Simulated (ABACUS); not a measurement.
# W: geometry relaxation (part 1 of 2)

The run: geometry relaxation of W (Im-3m, 1 atom in the cell). Method and program: Kohn-Sham DFT of a periodic cell, SOGGA, SSSP 1.3 efficiency PBE, no spin polarisation (ABACUS 3.10.1).

The structure derives from an entry of the Crystallography Open Database.

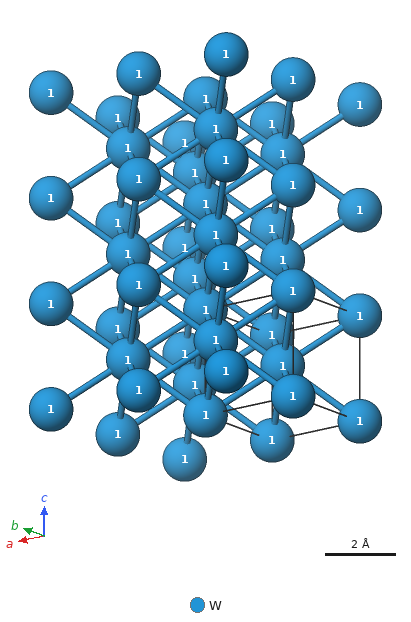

**Figure 1.** The structure as given in the input (ball-and-stick view of the cell 2 times as large as that of the calculation, set on its symmetry axes, repeated 2 × 2 × 3, seen at an oblique angle; atoms are numbered from 1 in the order of the input). Near neighbours in the crystal (not all of them lie inside the picture): W has 8 W at 2.74 Å.

**Summary**

| quantity | value |
| --- | --- |
| outcome | converged |
| space group (tolerance 0.01 Å) | Im-3m (229) |
| electrons treated | 14 |
| free energy | −2158.5508 eV |
| Fermi energy | 23.038 eV |
| gap on the k-point mesh | none (metallic) |
| pressure | 0.00 GPa |
| final volume | 15.64 Å³ |
| largest force (length of the vector) at the end | under 0.001 eV/Å |
| final cell | a = 2.729 Å, b = 2.729 Å, c = 2.729 Å, α = 109.47°, β = 109.47°, γ = 109.47° |
| hardware | 4 threads of Intel Xeon (Granite Rapids), 16 GiB of memory available, shared host |

**Notes**

Spin–orbit coupling is left out, which matters for W.

**Input**
```
INPUT_PARAMETERS
suffix              W
calculation         cell-relax
basis_type          pw
pseudo_dir          ./
symmetry            1
dft_functional      GGA_X_SOGGA+GGA_C_PBE
ecutwfc             55
pseudo_rcut         10
nspin               1
nbands              11
ks_solver           dav
smearing_method     fd
smearing_sigma      0.00367493
scf_thr             1e-08
scf_nmax            100
mixing_type         broyden
mixing_beta         0.7
cal_force           1
cal_stress          1
ecutrho             440
relax_nmax          60
force_thr_ev        0.02
relax_method        cg
out_stru            1
stress_thr          0.5
kpar                4
```

**File STRU**
```
ATOMIC_SPECIES
W 183.8400 W_pbe_v1.2.uspp.F.UPF

LATTICE_CONSTANT
1.8897261246

LATTICE_VECTORS
-1.5823450000 1.5823450000 1.5823450000
1.5823450000 -1.5823450000 1.5823450000
1.5823450000 1.5823450000 -1.5823450000

ATOMIC_POSITIONS
Direct

W
0.0
1
0.0000000000 0.0000000000 0.0000000000 1 1 1
```

**File KPT**
```
K_POINTS
0
Gamma
10 10 10 0 0 0
```

Run as:
```bash
OMP_NUM_THREADS=1 mpirun -np 4 abacus > log
```

**Log**
```
ABACUS v3.10.1

               Atomic-orbital Based Ab-initio Computation at UStc

 ------------------------------------------------------------------------------------

 READING GENERAL INFORMATION
                           global_out_dir = OUT.W/
                           global_in_card = INPUT
                               pseudo_dir = ./
                              orbital_dir =
                                    DSIZE = 4
                                    GSIZE = 1

 READING UNITCELL INFORMATION
                                    ntype = 1
                  lattice constant (Bohr) = 1.88973
              lattice constant (Angstrom) = 1

 READING ATOM TYPE 1
                               atom label = W
                      L=0, number of zeta = 1
                      L=1, number of zeta = 1
                      L=2, number of zeta = 1
             number of atom for this type = 1

                        TOTAL ATOM NUMBER = 1
DIRECT COORDINATES
    atom                   x                   y                   z     mag                  vx                  vy                  vz
taud_W1            0.0000000000        0.0000000000        0.0000000000  0.0000        0.0000000000        0.0000000000        0.0000000000

                          Volume (Bohr^3) = 106.945
                             Volume (A^3) = 15.8476

 Lattice vectors: (Cartesian coordinate: in unit of a_0)
             -1.58234            +1.58234            +1.58234
             +1.58234            -1.58234            +1.58234
             +1.58234            +1.58234            -1.58234
 Reciprocal vectors: (Cartesian coordinate: in unit of 2 pi/a_0)
                   +0           +0.315987           +0.315987
            +0.315987                  +0           +0.315987
            +0.315987           +0.315987                  +0
 The esolver type has been set to : ksdft_pw

                PAO radial cut off (Bohr) = 10

 Read in pseudopotential file is W_pbe_v1.2.uspp.F.UPF
                     pseudopotential type = US
          exchange-correlation functional = PBE
                 nonlocal core correction = 1
                        valence electrons = 14
                                     lmax = 3
                           number of zeta = 5
                     number of projectors = 8
                           L of projector = 0
                           L of projector = 0
                           L of projector = 0
                           L of projector = 1
                           L of projector = 1
                           L of projector = 2
                           L of projector = 2
                           L of projector = 3
 XC functional updated to : GGA_X_SOGGA+GGA_C_PBE
          exchange-correlation functional = GGA_X_SOGGA+GGA_C_PBE
     initial pseudo atomic orbital number = 13

 SETUP THE ELECTRONS NUMBER
             electron number of element W = 14
       total electron number of element W = 14
            AUTOSET number of electrons:  = 14
                           occupied bands = 7
                                   NBANDS = 11
                                   NLOCAL = 9

%%%%%%%%%%%%%%%%%%%%%%%%%%%%%%%%%%%%%%%%%%%%%%%%%%%%%%%%%%%%%%%%%%%%%%%%%%%%%%%%%%%%%%%%%%%%%%%%%%%%%%%%%%
 Warning: the number of valence electrons in pseudopotential > 6 for W: [Xe] 4f14 5d4 6s2
 Pseudopotentials with additional electrons can yield (more) accurate outcomes, but may be less efficient.
 If you're confident that your chosen pseudopotential is appropriate, you can safely ignore this warning.
%%%%%%%%%%%%%%%%%%%%%%%%%%%%%%%%%%%%%%%%%%%%%%%%%%%%%%%%%%%%%%%%%%%%%%%%%%%%%%%%%%%%%%%%%%%%%%%%%%%%%%%%%%

 SETUP THE PLANE WAVE BASIS
 energy cutoff for charge/potential (unit:Ry) = 220
            fft grid for charge/potential = [ 25, 25, 25 ]
                        fft grid division = [ 1, 1, 1 ]
        big fft grid for charge/potential = [ 36, 36, 36 ]
                                     nbxx = 46656
                                     nrxx = 15625

 SETUP PLANE WAVES FOR CHARGE/POTENTIAL
                    number of plane waves = 5895
                         number of sticks = 449

 PARALLEL PW FOR CHARGE/POTENTIAL
     PROC   COLUMNS(POT)             PW
        1            449           5895
 --------------- sum -------------------
        1            449           5895
                            number of |g| = 93
                                  max |g| = 19.7698
                                  min |g| = 0

 energy cutoff for dense charge/potential (unit:Ry) = 440
      fft grid for dense charge/potential = [ 36, 36, 36 ]
                                     nrxx = 46656

 SETUP PLANE WAVES FOR dense CHARGE/POTENTIAL
                    number of plane waves = 16727
                         number of sticks = 887

 PARALLEL PW FOR dense CHARGE/POTENTIAL
     PROC   COLUMNS(POT)             PW
        1            887          16727
 --------------- sum -------------------
        1            887          16727
                            number of |g| = 185
                                  max |g| = 39.7393
                                  min |g| = 0

----------- Double Check Mixing Parameters Begin ------------
mixing_type: broyden
mixing_beta: 0.7
mixing_gg0: 1
mixing_gg0_min: 0.1
mixing_ndim: 8
----------- Double Check Mixing Parameters End ------------

 LATTICE VECTORS: (CARTESIAN COORDINATE: IN UNIT OF A0)
             -1.58234            +1.58234            +1.58234
             +1.58234            -1.58234            +1.58234
             +1.58234            +1.58234            -1.58234
                       right hand lattice = 1
                                   NORM_A = 2.7407
                                   NORM_B = 2.7407
                                   NORM_C = 2.7407
                           ALPHA (DEGREE) = 109.471
                           BETA  (DEGREE) = 109.471
                           GAMMA (DEGREE) = 109.471

 The lattice vectors have been changed (STRU_SIMPLE.cif)

(for optimal symmetric configuration:)
                             BRAVAIS TYPE = 2
                     BRAVAIS LATTICE NAME = 02. Cubic I (body-centered)
                                    ibrav = 2
                                    IBRAV = 2
                                  BRAVAIS = BODY CENTERED CUBIC
                       LATTICE CONSTANT A = 3.16469
Original cell was already a primitive cell.
                        ROTATION MATRICES = 48
              PURE POINT GROUP OPERATIONS = 48
                   SPACE GROUP OPERATIONS = 48
                              POINT GROUP = O_h
               POINT GROUP IN SPACE GROUP = O_h

 SETUP K-POINTS
                                    nspin = 1
                   Input type of k points = Monkhorst-Pack(Gamma)
                                   nkstot = 1000
                       right hand lattice = 1
(for reciprocal lattice: )
                             BRAVAIS TYPE = 3
                     BRAVAIS LATTICE NAME = 03. Cubic F (face-centered)
                                    ibrav = 3
                       right hand lattice = 1
(for k-lattice: )
                             BRAVAIS TYPE = 3
                     BRAVAIS LATTICE NAME = 03. Cubic F (face-centered)
                                    ibrav = 3
                       right hand lattice = 1
                        ROTATION MATRICES = 48
                               nkstot_ibz = 47
K-POINTS REDUCTION ACCORDING TO SYMMETRY
     IBZ    DIRECT_X    DIRECT_Y    DIRECT_Z  WEIGHT  ibz2bz
       1  0.00000000  0.00000000  0.00000000  0.0010       0
       2 -0.10000000  0.10000000  0.00000000  0.0120       1
       3 -0.20000000  0.20000000  0.00000000  0.0120       2
       4 -0.30000000  0.30000000  0.00000000  0.0120       3
       5 -0.40000000  0.40000000  0.00000000  0.0120       4
       6  0.50000000  0.50000000  0.00000000  0.0060       5
       7  0.10000000  0.10000000 -0.20000000  0.0240      11
       8 -0.10000000 -0.20000000  0.30000000  0.0480      12
       9 -0.40000000  0.30000000  0.10000000  0.0480      13
      10  0.50000000  0.40000000  0.10000000  0.0480      14
      11 -0.20000000 -0.20000000  0.40000000  0.0240      22
      12  0.50000000  0.30000000  0.20000000  0.0480      23
      13  0.40000000  0.40000000  0.20000000  0.0240      24
      14  0.40000000  0.30000000  0.30000000  0.0240      33
      15 -0.10000000 -0.10000000  0.30000000  0.0080     111
      16 -0.10000000 -0.20000000  0.40000000  0.0240     112
      17  0.50000000  0.30000000  0.10000000  0.0240     113
      18  0.40000000  0.40000000  0.10000000  0.0120     114
      19 -0.10000000  0.10000000  0.10000000  0.0060     119
      20  0.50000000  0.20000000  0.20000000  0.0240     122
      21  0.40000000  0.30000000  0.20000000  0.0480     123
      22 -0.20000000  0.20000000  0.10000000  0.0240     128
      23  0.30000000  0.30000000  0.30000000  0.0080     133
      24 -0.30000000  0.30000000  0.10000000  0.0240     137
      25 -0.30000000  0.20000000  0.20000000  0.0240     138
      26 -0.40000000  0.40000000  0.10000000  0.0240     146
      27 -0.40000000  0.30000000  0.20000000  0.0480     147
      28  0.50000000  0.50000000  0.10000000  0.0120     155
      29  0.50000000  0.40000000  0.20000000  0.0480     156
      30  0.50000000  0.30000000  0.30000000  0.0240     157
[... 17 further k points ...]

                               nkstot now = 47
[... K-POINTS DIRECT COORDINATES: 47 rows ...]

           k-point number in this process = 12
       minimum distributed K point number = 11
[... stars of the k points ...]

[... K-POINTS CARTESIAN COORDINATES: 12 rows ...]

[... K-POINTS DIRECT COORDINATES: 12 rows ...]

 SETUP PLANE WAVES FOR WAVE FUNCTIONS
     energy cutoff for wavefunc (unit:Ry) = 55
              fft grid for wave functions = [ 25, 25, 25 ]
                    number of plane waves = 1205
                         number of sticks = 155

 PARALLEL PW FOR WAVE FUNCTIONS
     PROC   COLUMNS(POT)             PW
        1            155           1205
 --------------- sum -------------------
        1            155           1205

 SETUP NONLOCAL PSEUDOPOTENTIALS IN PLANE WAVE BASIS
 W non-local projectors:
 projector 1 L=0
 projector 2 L=0
 projector 3 L=0
 projector 4 L=1
 projector 5 L=1
 projector 6 L=2
 projector 7 L=2
 projector 8 L=3
      TOTAL NUMBER OF NONLOCAL PROJECTORS = 26

 Init Non-Local PseudoPotential table :
 Init Non-Local-Pseudopotential done.

                                     npwx = 746

 Make real space PAO into reciprocal space.
       max mesh points in Pseudopotential = 745
     dq(describe PAO in reciprocal space) = 0.01
                                    max q = 1491

 number of pseudo atomic orbitals for W is 5
WARNING: norm of atomic wavefunction # 3 of atomic type W is 0.999989, renormalized
WARNING: norm of atomic wavefunction # 4 of atomic type W is 0.999937, renormalized
WARNING: norm of atomic wavefunction # 5 of atomic type W is 0.99307, renormalized

 -------------------------------------------
 STEP OF RELAXATION : 1
 -------------------------------------------
                                 init_chg = atomic

 PW ALGORITHM --------------- ION=   1  ELEC=   1--------------------------------

 Notice: Threshold on eigenvalues was too large.
 hsover_error=0.14 > DRHO=0.0665927
 Origin diag ethr = 0.01
 New diag ethr = 0.000475662

 Density error is 0.0671055095889
                          Error Threshold = 0.000475661905166
----------------------------------------------------------
     Energy           Rydberg                 eV
----------------------------------------------------------
 E_KohnSham     -158.6377867146      -2158.3778174277
 E_Harris       -160.1639383679      -2179.1421759242
 E_Fermi        1.7111628969         23.2815656039
----------------------------------------------------------

 PW ALGORITHM --------------- ION=   1  ELEC=   2--------------------------------

 Density error is 0.000858011283559
                          Error Threshold = 0.000479325068492
----------------------------------------------------------
     Energy           Rydberg                 eV
----------------------------------------------------------
 E_KohnSham     -158.6502229330      -2158.5470208585
 E_Harris       -158.6058352852      -2157.9430959280
 E_Fermi        1.6675765145         22.6885424476
----------------------------------------------------------

 PW ALGORITHM --------------- ION=   1  ELEC=   3--------------------------------

 Density error is 7.65962569315e-05
                          Error Threshold = 6.12865202542e-06
----------------------------------------------------------
     Energy           Rydberg                 eV
----------------------------------------------------------
 E_KohnSham     -158.6502931525      -2158.5479762445
 E_Harris       -158.6604910575      -2158.6867258598
 E_Fermi        1.6693413020         22.7125536146
----------------------------------------------------------

 PW ALGORITHM --------------- ION=   1  ELEC=   4--------------------------------

 Density error is 2.56752905402e-07
                          Error Threshold = 5.47116120939e-07
----------------------------------------------------------
     Energy           Rydberg                 eV
----------------------------------------------------------
 E_KohnSham     -158.6502978037      -2158.5480395268
 E_Harris       -158.6526458456      -2158.5799862757
 E_Fermi        1.6690731350         22.7089050143
----------------------------------------------------------

 PW ALGORITHM --------------- ION=   1  ELEC=   5--------------------------------

 Density error is 1.83529905984e-08
                          Error Threshold = 1.8339493243e-09
----------------------------------------------------------
     Energy           Rydberg                 eV
```
